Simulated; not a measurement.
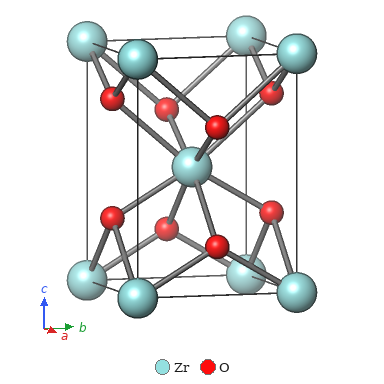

System: ZrO₂, space group P4_2/nmc (No. 137). The picture shows the conventional cell.

Starting cell:
```
Zr O
1.0
     3.59610    0.00000    0.00000
     0.00000    3.59610    0.00000
     0.00000    0.00000    5.17700
Zr O
2 4
Direct
  0.00000 0.00000 0.00000
  0.50000 0.50000 0.50000
  0.00000 0.50000 0.20300
  0.00000 0.50000 0.70300
  0.50000 0.00000 0.29700
  0.50000 0.00000 0.79700
```

Method: volume and cell lengths of one structure relaxed by several density functionals; plane waves with PAW datasets, Γ-centred k mesh. All runs: no spin polarisation.

occupations Gaussian; smearing width 0.02 eV.

The space group named is that of the starting cell.

What does the calculation give for the volume by functional? The cases: PBE; PBE+D3(BJ); PBEsol.

PBEsol gives 11.087 Å³/atom, PBE+D3(BJ) 11.287 Å³/atom and PBE 11.544 Å³/atom. The gap on the k mesh, in eV, is 4.055 for PBE, 4.073 for PBE+D3(BJ) and 4.017 for PBEsol.

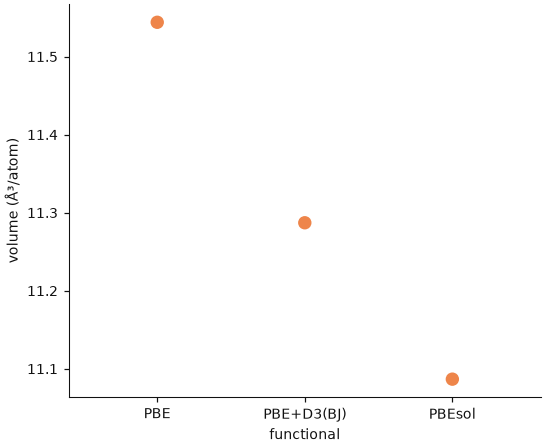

Wall times with 6 atoms in the input, where recorded: PBE+D3(BJ) cell relaxation, 15 s on 2 threads; PBEsol cell relaxation, 17 s on 2 threads; PBE cell relaxation, 34 s on one thread. They ran on Arm Neoverse V2. Each time covers all that its run computed. The hosts were shared, so the times are rough. The program was a development build.
